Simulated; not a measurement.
A series of calculations on VO₂

## 1. Relaxation

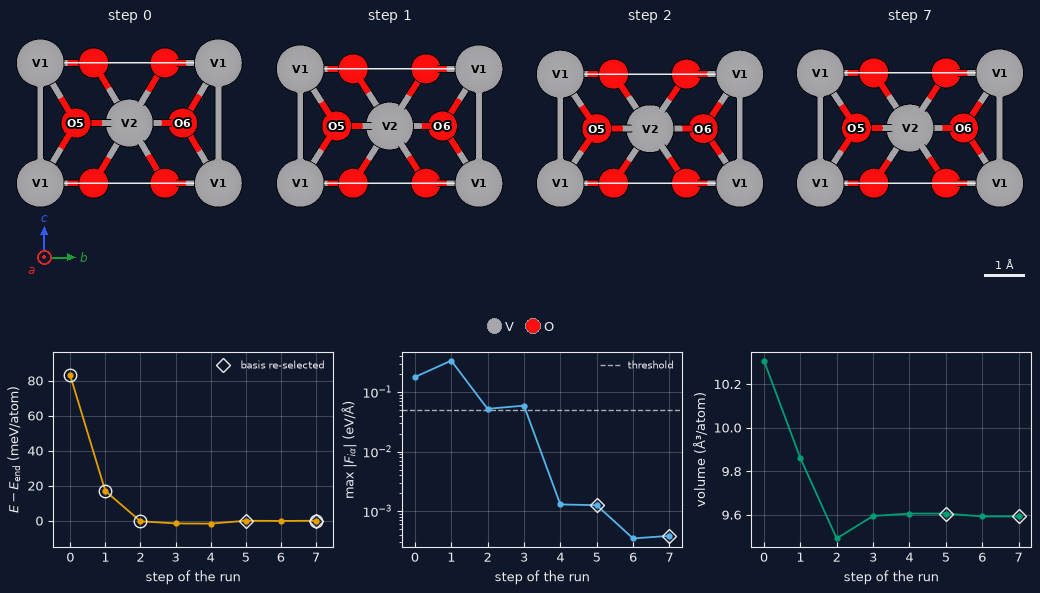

Frames of a relaxation of a crystal of VO₂ (set up in P4_2/mnm) (coarse preliminary run), marked on the history of the run. The picture is a ball-and-stick view of the cell of the calculation, seen along the a axis.

Computed with an electronic-structure code, DFT PBEsol, scalar-relativistic, plane waves, PAW. (plane-wave cutoff 420 eV; k-point mesh 4 × 4 × 6; occupations gaussian; smearing width 0.1 eV; collinear spin; cell and atoms relaxed; force threshold 0.05 eV/Å; at most 80 steps)

### What happens along the run?

After 5 accepted moves (7 points after the start) the energy has fallen by 83.0 meV per atom. The largest force component goes from 0.18 to 0.00038 eV/Å. The pressure goes from −16.41 to −0.02 GPa. At 2 points the geometry stayed and the basis and grid were re-selected for the new cell (energy shift of 1.6 meV per atom at most each time). The largest moves relative to the cell, 0.009 Å, are those of O atoms. V stays in place. Cell: a = b 4.507 → 4.541 Å (+0.7 %), c 3.044 → 2.791 Å (−8.3 %). Volume −6.9 %. Among the contacts that change: V–V 3.044 → 2.791 Å, O–V 1.987 → 1.904 Å, O–V 1.910 → 1.915 Å. Among the angles between lasting bonds that change: V–O–V 100.0° → 94.3°, V–O–V 130.0° → 132.9°. The space group stays P4_2/mnm (No. 136). The run took 18 s on 1 thread of AMD EPYC 9R45 96-Core Processor (Zen 5), on a shared host, peak memory 0.45 GiB. From step 0 to 1: O atoms move most (0.02 Å), volume −4.3 %, energy −66.0 meV per atom. From step 1 to 2: volume −3.7 %, energy −17.3 meV per atom. From step 2 to 7: volume +1.1 %, energy +0.3 meV per atom.

## 2. A change

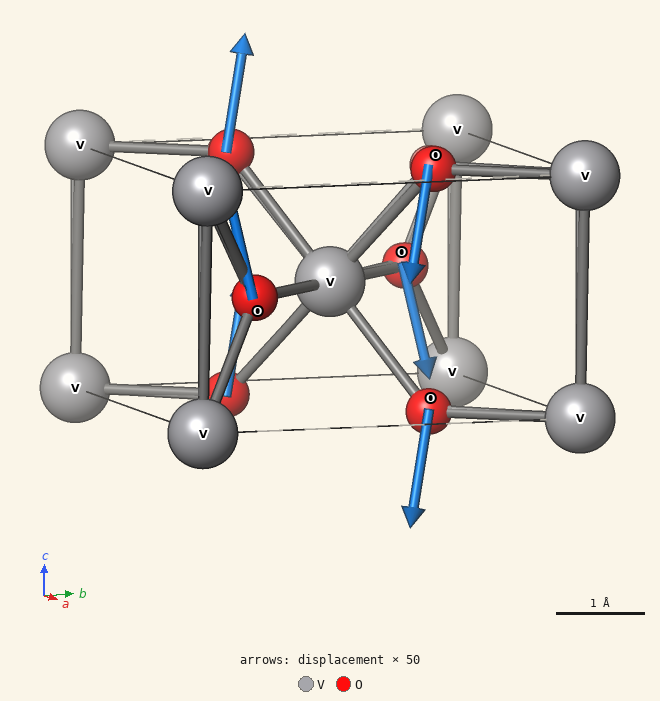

Solid VO₂ (set up in P4_2/mnm), drawn pale, and a changed version of it, drawn solid. The blue arrows show how the atoms are displaced (without the part that the change of the cell carries along), magnified 50 times. A ball-and-stick model of the cell of the calculation, seen slightly off an axis.

These are results of DFT PBEsol, scalar-relativistic, plane waves, PAW, not measurements. Settings: plane-wave cutoff 420 eV; k-point mesh 8 × 8 × 12; occupations gaussian; smearing width 0.1 eV; collinear spin.

**What was done to the structure, and with what result?**

Shear of c along a, +6.0 %, is applied. The cell is then held and the atoms relaxed. The drawn cell changes at constant volume: a = b unchanged at 4.536 Å, c 2.802 → 2.807 Å (+0.2 %), β 90.0° → 86.6°. The largest moves relative to the cell, 0.028 Å, are those of O atoms. V stays in place. Some distances before and after: O–V 1.904 → 1.885 to 1.926 Å, V–V 2.802 → 2.807 Å. The space group (tolerance 0.01 Å) goes from P4_2/mnm (No. 136) to P2_1/c (No. 14). It costs 14.6 meV per atom. Pressure: 0.0 GPa before, 0.1 GPa after. The principal stresses (compression positive) are 8.1 GPa along [2 0 −3], 0.3 GPa along b, −8.0 GPa along [1 0 2]. The absolute magnetisation per cell goes from 2.31 to 2.32 μB (net moment 1.98 and 1.98 μB).

## 3. Series

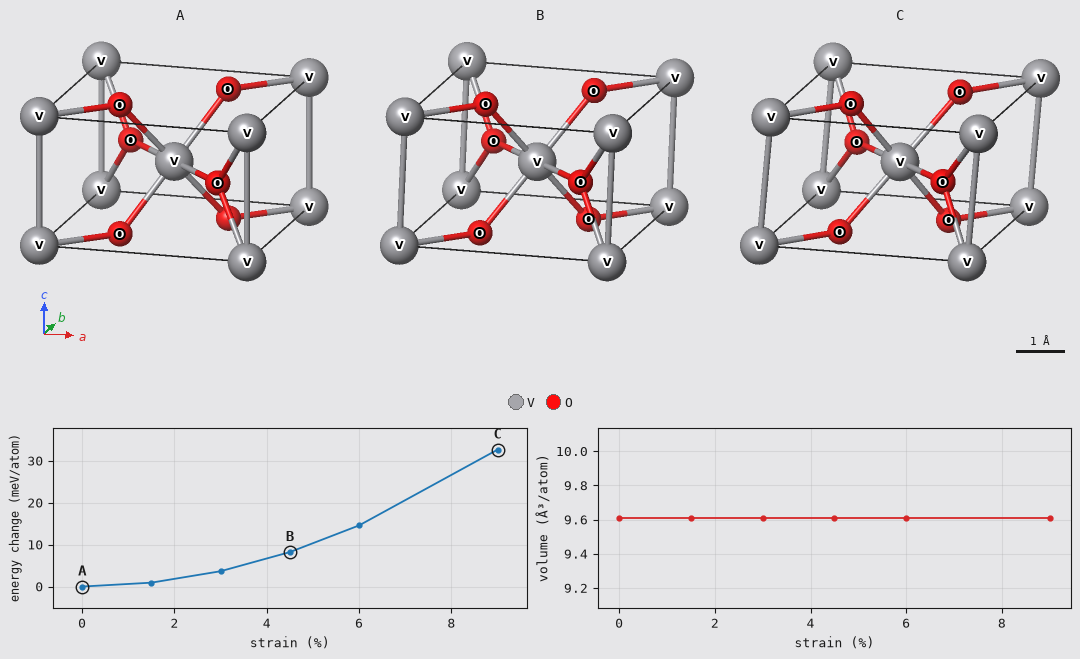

Members of a series of calculations on a crystal of VO₂ (set up in P4_2/mnm), marked on the first curve. Style: ball-and-stick. Shown: the cell of the calculation, slightly off an axis.

Method: DFT PBEsol, scalar-relativistic, plane waves, PAW. Settings: plane-wave cutoff 420 eV; k-point mesh 8 × 8 × 12; occupations gaussian; smearing width 0.1 eV; collinear spin.

Q: Which kind of strain is it, and how does the structure respond?

A: Shear of c along a, cell held, atoms relaxed. A (strain 0.0 %): energy change 0.0 meV/atom, volume 9.61 Å³ per atom. B (strain 4.5 %): energy change 8.2 meV/atom, volume 9.61 Å³ per atom. C (strain 9.0 %): energy change 32.7 meV/atom, volume 9.61 Å³ per atom. The rest compares A with C. The drawn cell changes at constant volume: a = b unchanged at 4.536 Å, c 2.802 → 2.813 Å (+0.4 %), β 90.0° → 84.9°. Among the bonded contacts that change: O–V 1.904 → 1.875 to 1.937 Å, V–V 2.802 → 2.813 Å, O–V 1.917 → 1.922 Å.
